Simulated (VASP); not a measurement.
Ti3AlC

Input file:

```
from ase.calculators.vasp import Vasp
from ase.dft.bandgap import bandgap
from ase.io import read

atoms = read('Ti3AlC.cif', primitive_cell=True, subtrans_included=False)
calc = Vasp(
    directory='calc',
    xc='pbe',
    pp='PBE',
    setups='recommended',
    pp_version='54',
    prec='Accurate',
    encut=520,
    ediff=1e-07,
    ismear=0,
    sigma=0.02,
    lreal=False,
    lasph=True,
    nelm=80,
    algo='Fast',
    isif=2,
    lwave=False,
    lcharg=True,
    lelf=True,
    lvhar=True,
    kpts=[7, 7, 7],
    gamma=True,
)
atoms.calc = calc

print('energy (eV):', atoms.get_potential_energy())
print('free energy (eV):', atoms.get_potential_energy(force_consistent=True))
print('forces (eV/A):')
print(atoms.get_forces())
print('stress (eV/A^3, Voigt):', atoms.get_stress())
print('Fermi level (eV):', calc.get_fermi_level())
gap, top, bottom = bandgap(calc)
print('band gap (eV):', gap, 'from (spin, k, band)', top, 'to', bottom)
```

Launched as:

```sh
python run.py
```

Below, planes, directions and counts refer to the conventional cell (a = 4.17 Å, b = 4.17 Å, c = 4.17 Å, α = 90.00°, β = 90.00°, γ = 90.00°).

Space group Pm-3m; a cell that goes back to a database of computed crystals (as listed there, or changed since), not necessarily the ambient phase.

Method: Kohn-Sham DFT of a periodic cell, PBE, VASP PAW PBE potentials, recommended, release 54 (VASP 6.6.1).

Predict the valence pseudo-density and electron localisation function between the atoms.

Answer. Ti–C (2.08 Å): ρ is about 0.56 e/Å³ halfway; the ELF peaks at about 0.75 in the valence shell of C, 0.7 Å from its nucleus, and is about 0.25 at the midpoint.
Ti–Al (2.95 Å): ρ is about 0.18 e/Å³ halfway; the ELF is about 0.40 at the midpoint.

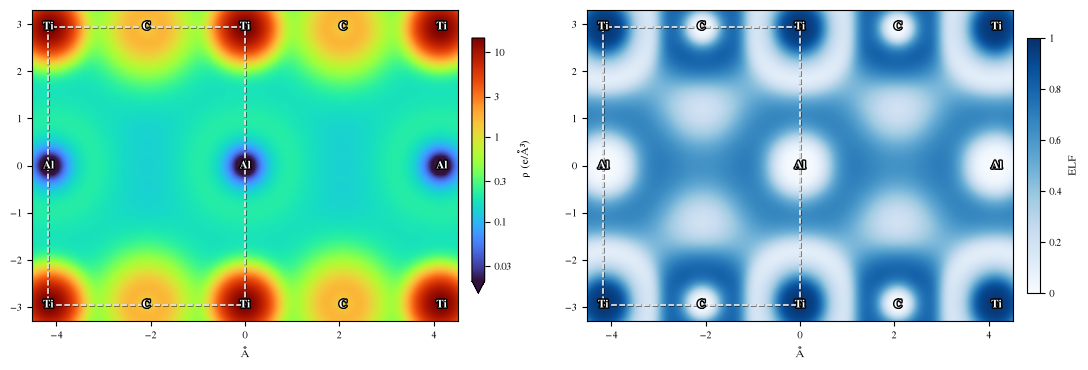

Computed valence pseudo-density and electron localisation function on the (101) plane of the conventional cell, in this order. 

Core electrons are frozen (PAW), and the valence fields are smoothed inside the atomic spheres.

Run time: the PBE single point behind this (5 atoms in its input) took 51 s (wall time) on one MPI rank of Intel Xeon 6975P-C (Granite Rapids). The host was shared with other jobs, which can slow a run.
